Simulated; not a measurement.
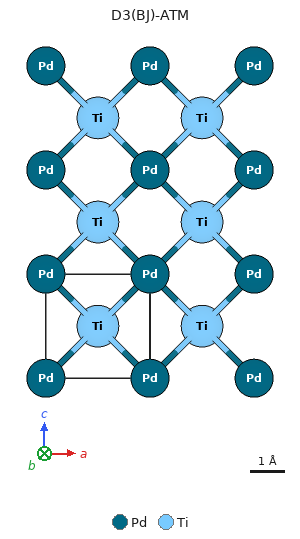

Crystalline TiPd (set up in Pm-3m), relaxed (cell and atoms) with several dispersion corrections. The picture shows the result with D3(BJ)-ATM. A ball-and-stick model of the cell of the calculation, repeated 2 × 1 × 3 with one cell outlined, seen along the b axis.

Computed with an electronic-structure code: PBEsol, built-in PAW. Settings: plane-wave cutoff 420 eV; k-point mesh 8 × 8 × 8; occupations fermi-dirac; smearing width 0.05 eV; no spin polarisation; cell and atoms relaxed; force threshold 0.01 eV/Å.

| dispersion correction | volume (Å³/atom) | a (Å) |
| --- | --- | --- |
| D3(BJ)-ATM | 14.949 | 3.104 |
| D4 | 15.209 | 3.122 |
| D3(BJ) | 14.791 | 3.093 |
| none | ? | ? |

Estimate the missing row from the others, and compare with the calculation.

Answer. With none the volume is the largest of the series, above D4 (15.209). The calculation gives 15.378 Å³/atom (a = 3.133 Å). In order of volume: D3(BJ) < D3(BJ)-ATM < D4 < none; the spread is 4.0 %.

Whether another phase lies lower wasn't checked.

Timing: 4 timed runs behind this (inputs of 2 atoms) took 4 to 4.7 s of wall time each, on 2 threads of Arm Neoverse V2. Among them: PBEsol+D3(BJ) cell relaxation, 4 s; PBEsol+D4 cell relaxation, 4.5 s. The times give a sense of scale, and aren't a controlled comparison. The hosts were shared, so the times are rough. The program was a development build.
